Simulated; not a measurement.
Start from this file.

```yaml
crystal:
  lattice:
    - [3.21023, 0.00000, 0.00000]
    - [0.00000, 3.21023, 0.00000]
    - [0.00000, 0.00000, 3.21023]
  atoms:
    - { symbol: Ti, position: [0.00000, 0.00000, 0.00000] }
    - { symbol: Ti, position: [0.50000, 0.50000, 0.50000] }
```

Work out the structure from the coordinates.

The element is titanium. The symmetry is that of Im-3m (No. 229), on a body-centred cubic lattice. It belongs to the family called body-centred cubic (W type). The cell holds two atoms. Ti is coordinated by eight Ti in a cubic arrangement at 2.78 Å. Not all metal-metal contacts are counted. The bonds build a three-dimensional framework.

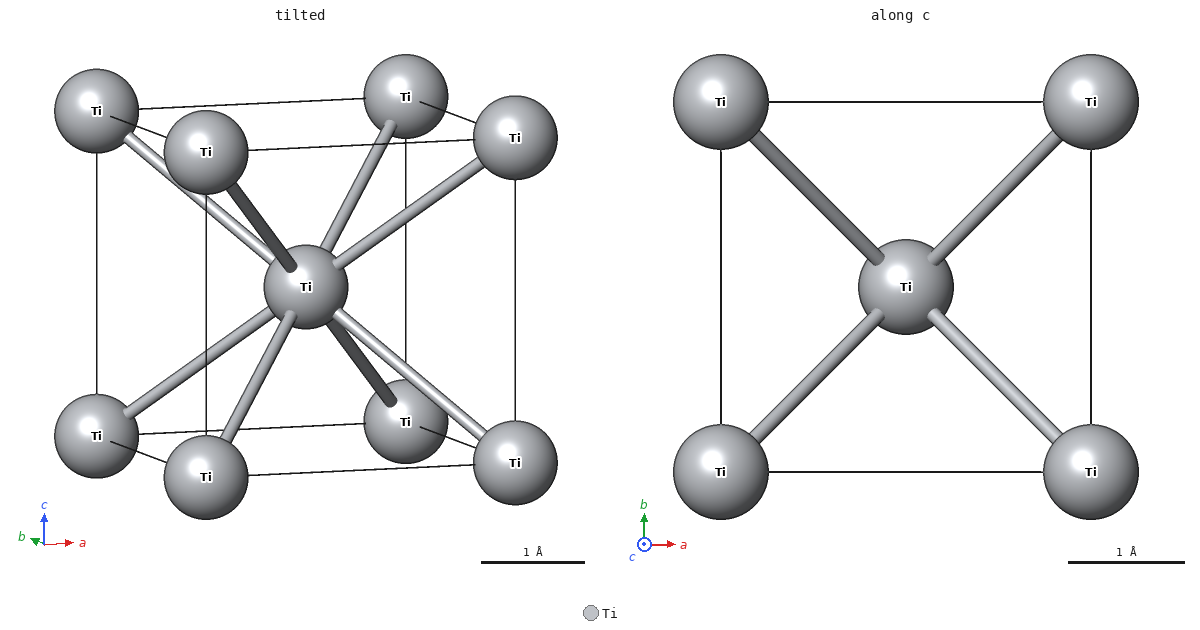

This ball-and-stick model is shown slightly off an axis and along the c axis. The conventional unit cell is drawn as a box. Colours: titanium light grey.

It derives from a measured structure from the Crystallography Open Database. Earlier steps of the study may have refined or changed the cell and positions. A calculation with the program used it as input.

Run time: a run of the PBEsol single point behind this needed 0.41 s on 4 threads of Arm Neoverse V2, with a peak memory of 0.27 GiB. Command: `dft run input.yaml --threads 4 --pin off --max-ram 9216MiB --backend cpu --events-out ev --progress --plain --runs-dir out`. The host was shared with other jobs. The program was a development build.
